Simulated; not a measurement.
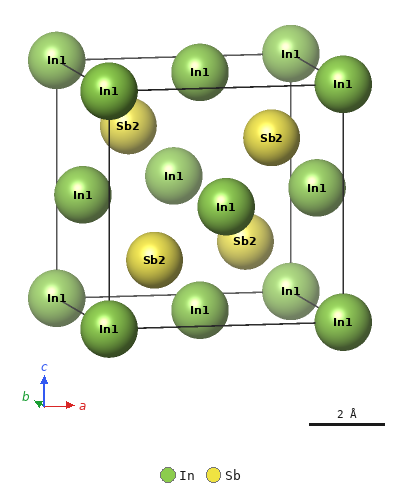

Fig. 1: The input geometry of run A (spheres-only view of the cell 4 times as large as that of the calculation, set on its symmetry axes, seen slightly off an axis; atoms are numbered from 1 in the order of the input).

**Two runs on InSb**

System: InSb (F-43m, 2 atoms in the cell).
Method of run A: DFT, PBE, all-electron LAPW, scalar-relativistic, no spin polarisation.

The structure derives from an entry of the Crystallography Open Database. Text and figures count atoms from 1; the logs count them from 0 in places.

**Input file, run A**
```yaml
crystal:
  lattice:
    - [0.0, 3.2391, 3.2391]
    - [3.2391, 0.0, 3.2391]
    - [3.2391, 3.2391, 0.0]
  atoms:
    - { symbol: In, position: [0.0, 0.0, 0.0] }
    - { symbol: Sb, position: [0.75, 0.75, 0.75] }
kpoints:
  mp_grid: { grid: [3, 3, 3] }
scf:
  occupations: { method: fermi_dirac, width: 0.05 }
hamiltonian:
  xc: pbe
  pseudopotentials: { kind: all_electron, lapw: { basis_error: 0.00025 } }
output:
  forces: true
  stress: true
  eigenvalues: true
```

Hardware: 1 thread of an x86-64 CPU, shared host.

**Output, shortened to warnings, some set-up lines, iterations and results (run A)**
```
Basis set: ecut = 294.81287950883075 eV, 749 PW (Γ), exchange–correlation at level 2
Symmetry: 24 space group operations
k-points: 4 of 27 (time reversal used)
Initial density: superposition of atomic densities (chi_scale 0.1, normalization cell, long waves kept (reshape's long-wave potential 0.00 eV rms))
[...]
SCF iter   1: F=—  HF=-336414.030912 eV  |F-HF|=—  |Δ(HF+E_count)|=         —  Δρ=2.15e-2  dr2=5.50e-1  ethr=1.25e-3  ⟨swp⟩=2.0  Hψ=693  notcnv=0
SCF iter   2: F=—  HF=-336413.908755 eV  |F-HF|=—  |Δ(HF+E_count)|=   1.22e-1  Δρ=3.71e-3  dr2=9.22e-3  ethr=2.11e-5  ⟨swp⟩=2.0  Hψ=544  notcnv=0
SCF iter   3: F=—  HF=-336413.905155 eV  |F-HF|=—  |Δ(HF+E_count)|=         —  Δρ=1.32e-3  dr2=7.55e-4  ethr=2.10e-5  ⟨swp⟩=3.0  Hψ=354  notcnv=0
SCF iter   4: F=—  HF=-336413.897186 eV  |F-HF|=—  |Δ(HF+E_count)|=   7.97e-3  Δρ=7.17e-4  dr2=1.40e-4  ethr=1.72e-6  ⟨swp⟩=3.0  Hψ=334  notcnv=0
SCF iter   5: F=—  HF=-336413.897595 eV  |F-HF|=—  |Δ(HF+E_count)|=   4.09e-4  Δρ=5.39e-5  dr2=9.60e-7  ethr=3.19e-7  ⟨swp⟩=3.0  Hψ=318  notcnv=0
SCF iter   6: F=—  HF=-336413.897598 eV  |F-HF|=—  |Δ(HF+E_count)|=   2.48e-6  Δρ=1.44e-5  dr2=2.48e-7  ethr=2.18e-9  ⟨swp⟩=3.0  Hψ=318  notcnv=0
SCF iter   7: F=-336413.897598 eV  HF=-336413.897598 eV  |F-HF|=2.81e-8  |Δ(HF+E_count)|=   9.76e-8  Δρ=3.28e-6  dr2=8.83e-9  ethr=5.63e-10  ⟨swp⟩=3.0  Hψ=317  notcnv=0
SCF 1 converged in 7 iterations: F = -336413.897598 eV  dr2 = 8.83e-9
SCF converged after 7 iterations
Free energy (F): -336413.897598 eV
Harris-Foulkes:  -336413.897598 eV  (|F-HF|=2.81e-8)
Internal energy: -336413.890365 eV  (E = F + TS)
E sigma→0 (E₀):  -336413.893981 eV
Entropy (-TS):   -0.007233 eV (-3.617 meV/atom)
Fermi energy:    9.954370 eV
--- Per-component energies (eV) ---
  E_band       = -1572.181875
  E_kinetic    = 353863.420949
  E_xc         = -8997.748385
  E_electrostatic = -681279.562929  (all electrons and nuclei)
  E_smearing   = -0.007233  (= −TS)
  E_closure    = 0.000000  (closes the sum)
  E_atoms      = -336407.490643  (free atoms, spherical and without spin; not in F)
  Σ components = -336413.897598   (vs F -336413.897598, Δ=0.00e0)
  Basis errors (estimates in eV, not in F): energy 1.0e-4 per atom: plane waves 9.3e-5 (5.6e-5 summed), levels above the bands 5.1e-67, relativity 5.6e-9, radial functions 1.0e-5, core shells 1.2e-7; eigenvalues (radial functions only) 2.3e-7; not estimated: angular momenta, meshes, grids; target …
--- Forces (eV/Å), atoms counted from 1 ---
  atom   1  In     0.00000000    -0.00000000    -0.00000000
  atom   2  Sb    -0.00000000     0.00000000    -0.00000000
  max |Σ_I F_I| component: 1.39e-17 eV/Å
--- Stress (GPa, compression-positive) ---
        4.805821      -0.000000      -0.000000
       -0.000000       4.805821       0.000000
       -0.000000       0.000000       4.805821
  P = ⅓ Tr σ = 4.8058 GPa (48.058 kbar)
```

Run B used a changed input.

**The two runs side by side**

```tsv
quantity	run A	run B
outcome	converged	converged
free energy per atom (eV)	−168206.9488	−168207.1858
energy per atom, smearing taken to zero (eV)	−168206.9470	−168207.1858
pressure (GPa)	4.81	3.15
largest force (eV/Å)	0.000	0.000
SCF iterations	7	6
irreducible k-points	4	84
plane waves at Γ	749	749
wall time (shared host)	5.2 s	53 s
```

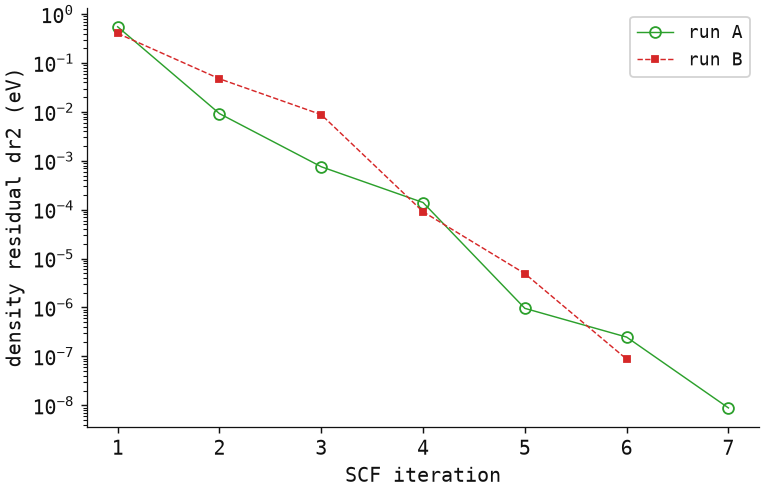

Fig. 2: Convergence of the two runs: density residual dr2 against the SCF iteration. Run A takes 7 iterations in all, and run B takes 6.

Which change of the input explains these differences?

The change (lines with − go, lines with + come):
```diff
-  mp_grid: { grid: [3, 3, 3] }
+  mp_grid: { grid: [13, 13, 13] }
```

The free energy of run B is 237.0 meV per atom lower, which measures how much it depends on this numerical setting. The pressure goes from 4.81 to 3.15 GPa. The SCF takes 6 iterations against 7. The irreducible k-points go from 4 to 84.

**Output, shortened to warnings, some set-up lines, iterations and results (run B)**
```
Basis set: ecut = 294.81287950883075 eV, 749 PW (Γ), exchange–correlation at level 2
Symmetry: 24 space group operations
k-points: 84 of 2197 (time reversal used)
Initial density: superposition of atomic densities (chi_scale 0.1, normalization cell, long waves kept (reshape's long-wave potential 0.00 eV rms))
[...]
SCF iter   1: F=—  HF=-336414.474313 eV  |F-HF|=—  |Δ(HF+E_count)|=         —  Δρ=1.93e-2  dr2=4.03e-1  ethr=9.12e-4  ⟨swp⟩=2.4  Hψ=14573  notcnv=0
SCF iter   2: F=—  HF=-336414.377423 eV  |F-HF|=—  |Δ(HF+E_count)|=   9.69e-2  Δρ=7.83e-3  dr2=4.75e-2  ethr=9.12e-4  ⟨swp⟩=2.2  Hψ=6744  notcnv=0
SCF iter   3: F=—  HF=-336414.371470 eV  |F-HF|=—  |Δ(HF+E_count)|=   5.95e-3  Δρ=3.33e-3  dr2=8.79e-3  ethr=1.08e-4  ⟨swp⟩=2.0  Hψ=6656  notcnv=0
SCF iter   4: F=—  HF=-336414.371566 eV  |F-HF|=—  |Δ(HF+E_count)|=         —  Δρ=3.71e-4  dr2=9.08e-5  ethr=2.06e-7  ⟨swp⟩=2.0  Hψ=11051  notcnv=0
SCF iter   5: F=—  HF=-336414.371651 eV  |F-HF|=—  |Δ(HF+E_count)|=   8.54e-5  Δρ=9.20e-5  dr2=4.93e-6  ethr=2.06e-7  ⟨swp⟩=3.0  Hψ=6578  notcnv=0
SCF iter   6: F=-336414.371666 eV  HF=-336414.371666 eV  |F-HF|=2.08e-7  |Δ(HF+E_count)|=   1.50e-5  Δρ=1.01e-5  dr2=8.78e-8  ethr=1.12e-8  ⟨swp⟩=3.0  Hψ=6640  notcnv=0
SCF 1 converged in 6 iterations: F = -336414.371666 eV  dr2 = 8.78e-8
SCF converged after 6 iterations
Free energy (F): -336414.371666 eV
Harris-Foulkes:  -336414.371666 eV  (|F-HF|=2.08e-7)
Internal energy: -336414.371467 eV  (E = F + TS)
E sigma→0 (E₀):  -336414.371567 eV
Entropy (-TS):   -0.000199 eV (-0.099 meV/atom)
Fermi energy:    9.931656 eV
--- Per-component energies (eV) ---
  E_band       = -1577.491438
  E_kinetic    = 353861.894796
  E_xc         = -8997.422144
  E_electrostatic = -681278.844119  (all electrons and nuclei)
  E_smearing   = -0.000199  (= −TS)
  E_closure    = 0.000000  (closes the sum)
  E_atoms      = -336407.490643  (free atoms, spherical and without spin; not in F)
  Σ components = -336414.371666   (vs F -336414.371666, Δ=0.00e0)
  Basis errors (estimates in eV, not in F): energy 1.1e-4 per atom: plane waves 9.4e-5 (5.7e-5 summed), levels above the bands 4.4e-61, relativity 5.6e-9, radial functions 1.2e-5, core shells 1.2e-7; eigenvalues (radial functions only) 2.4e-7; not estimated: angular momenta, meshes, grids; target …
--- Forces (eV/Å), atoms counted from 1 ---
  atom   1  In     0.00000000    -0.00000000     0.00000000
  atom   2  Sb    -0.00000000     0.00000000    -0.00000000
  max |Σ_I F_I| component: 1.62e-17 eV/Å
--- Stress (GPa, compression-positive) ---
        3.147005      -0.000000      -0.000000
       -0.000000       3.147005       0.000000
       -0.000000       0.000000       3.147005
  P = ⅓ Tr σ = 3.1470 GPa (31.470 kbar)
```

For run A: The k-point mesh may be coarse for a cell of this size, so the results may not be converged.
